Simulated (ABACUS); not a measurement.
# A series of single points on InP

System: InP (F-43m, 2 atoms in the cell).
Method: Kohn-Sham DFT of a periodic cell, PBE, PseudoDojo NC SR 0.4.1 PBE standard, no spin polarisation (ABACUS 3.10.1).

The 7 runs differ only in the geometry, by an even scaling of the cell at fixed fractional positions. The structure derives from an entry of the Crystallography Open Database.

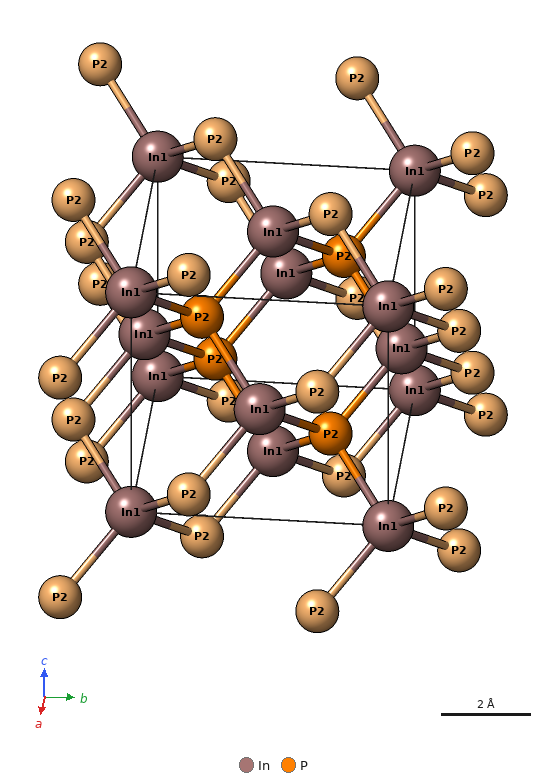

Figure 1. The structure of run 4 (ball-and-stick view of the cell 4 times as large as that of the calculation, set on its symmetry axes, seen at an oblique angle; neighbours outside the cell are drawn fainter; atoms are numbered from 1 in the order of the input).

## The input of run 4
```
INPUT_PARAMETERS
suffix              InP
calculation         scf
basis_type          pw
pseudo_dir          ./
symmetry            1
dft_functional      pbe
ecutwfc             71
pseudo_rcut         10
nspin               1
nbands              13
ks_solver           dav
smearing_method     fd
smearing_sigma      0.00367493
scf_thr             1e-08
scf_nmax            100
mixing_type         broyden
mixing_beta         0.7
cal_force           1
cal_stress          1
kpar                4
```

## File STRU of run 4
```
ATOMIC_SPECIES
In 114.8180 In.upf
P 30.9738 P.upf

LATTICE_CONSTANT
1.8897261246

LATTICE_VECTORS
0.0000000000 2.9305000000 2.9305000000
2.9305000000 0.0000000000 2.9305000000
2.9305000000 2.9305000000 0.0000000000

ATOMIC_POSITIONS
Direct

In
0.0
1
0.0000000000 0.0000000000 0.0000000000 1 1 1

P
0.0
1
0.7500000000 0.7500000000 0.7500000000 1 1 1
```

## File KPT of run 4
```
K_POINTS
0
Gamma
8 8 8 0 0 0
```

Command:
```bash
OMP_NUM_THREADS=1 mpirun -np 4 abacus > log
```

Run 2 differs from it as follows:
```diff
-0.0000000000 2.9305000000 2.9305000000
-2.9305000000 0.0000000000 2.9305000000
-2.9305000000 2.9305000000 0.0000000000
+0.0000000000 2.8908937935 2.8908937935
+2.8908937935 0.0000000000 2.8908937935
+2.8908937935 2.8908937935 0.0000000000
```

## Results, with one run withheld

| run | volume per atom (Å³) | free energy per atom, from the lowest run given (meV) | pressure (GPa) | gap on the mesh (eV) |
| --- | --- | --- | --- | --- |
| 1 | 23.657 | 68.85 | 8.71 | 1.05 |
| 2 | 24.160 | ? | ? | ? |
| 3 | 24.663 | 26.20 | 4.99 | 0.82 |
| 4 | 25.167 | 13.05 | 3.40 | 0.71 |
| 5 | 25.670 | 4.61 | 1.98 | 0.60 |
| 6 | 26.173 | 0.41 | 0.70 | 0.50 |
| 7 | 26.677 | 0.00 | −0.44 | 0.39 |

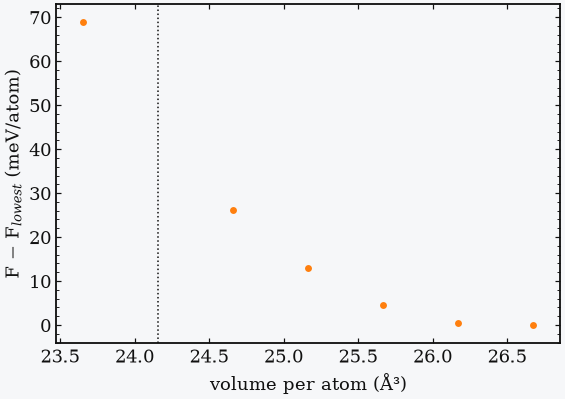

Figure 2. Free energy per atom of the runs given; the dotted line marks run 2.

Fit the runs given and predict run 2.

A cubic polynomial in V^(−2/3) (the Birch–Murnaghan form), fitted to the 6 runs given, misses them by at most 0.01 meV per atom. With x = V^(−2/3) − 0.11603 Å⁻², it reads F = 10.35 + 6149.1 x + 8.9933e+05 x² + 2.5952e+06 x³ (meV per atom). At run 2 it gives 44.60 meV per atom, and the run itself gives 44.60. The slope of the fit gives a pressure −dF/dV of 6.76 GPa there, and the run prints 6.75 GPa. The fit has its minimum at 26.481 Å³ per atom, where V d²F/dV² gives 59.4 GPa: the bulk modulus at this level, since symmetry fixes the shape and the positions. The gap on the mesh goes, without turning, from 1.05 eV in run 1 to 0.39 eV in run 7; run 2 has 0.93 eV. These are gaps of this functional on this mesh, which can miss the band edges; they aren't the measured gap.

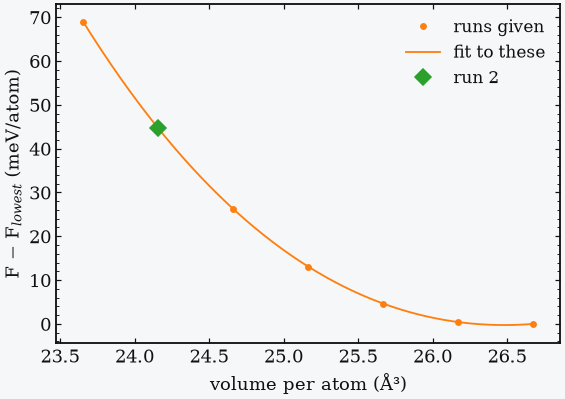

Figure 3. The fit and the withheld run.

## Some lines of the output (run 2)
```
[...]
                          Volume (Bohr^3) = 326.079
                             Volume (A^3) = 48.3199
 E_Fermi        0.5572704851         7.5820539252
 E_Fermi        0.6028658311         8.2024104329
 E_Fermi        0.5974801454         8.1291344196
 E_Fermi        0.6004685715         8.1697940430
 E_Fermi        0.6007596787         8.1737547588
 E_Fermi        0.6009061098         8.1757470562
 E_KS(sigma->0) -146.7828255521      -1997.0827960479
 E_Fermi        0.6009626551         8.1765163949
 final etot is -1997.0827964 eV
 EFERMI = 8.1765163949 eV
 TOTAL-PRESSURE: 67.493635 KBAR
 !FINAL_ETOT_IS -1997.0827963791698494 eV
```

Time and hardware: 7 timed runs behind this (PBE equation of state; inputs of 2 atoms) needed 6 to 6.2 s of wall time each (median 6 s), on 4 MPI ranks of Intel Xeon Platinum 8488C (Sapphire Rapids). The hosts were shared, so the times are rough.
